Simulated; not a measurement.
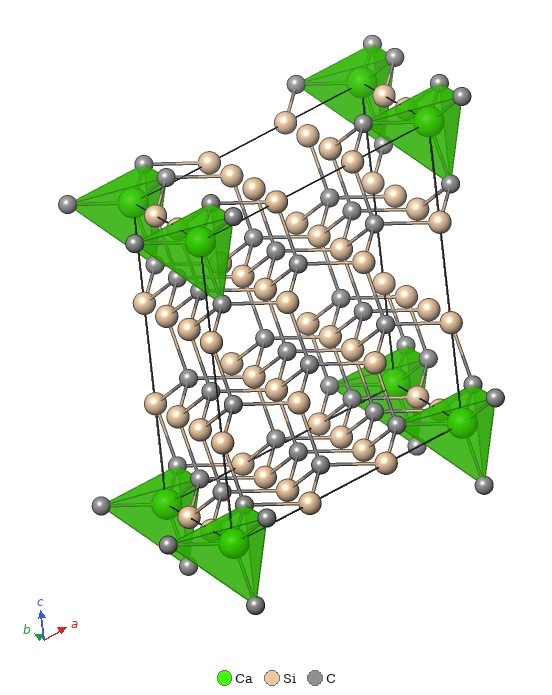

The image is a polyhedral drawing of a crystal, viewed slightly off an axis. Atoms at the boundary of the simulation cell (the box) are drawn once for each face, edge or corner they touch. A few atoms beyond the faces are included.

Size of the cell: a = 9.24 Å, b = 9.24 Å, c = 9.24 Å, α = 60.00°, β = 60.00°, γ = 60.00°.

The composition is CaSi₂₆C₂₇.

What lattice type does the structure have?

Answer. Face-centred cubic.

How is Si coordinated?

Answer. Four C in a tetrahedral arrangement at about 1.9 Å.

How far does the bonding extend?

Answer. The bonds build a three-dimensional framework.

Starting structure: a structure as deposited in the Crystallography Open Database, repeated into a supercell with a point defect put in. Earlier steps of the study may have refined or changed the cell and positions. A calculation with the program used it as input.

At this level of theory the cell isn't at rest (compressed, at 6 GPa and force components up to 4.8 eV/Å), so its distances can differ from those at equilibrium, the more so the softer the solid.

The run behind this (54 atoms in its input) took 86 s of wall time on one thread of Arm Neoverse V1. The command was `dft run input.yaml --threads 1 --pin off --max-ram 3072MiB --backend cpu --events-out ev --progress --plain --runs-dir out`. The host was shared, and the program was a development build.
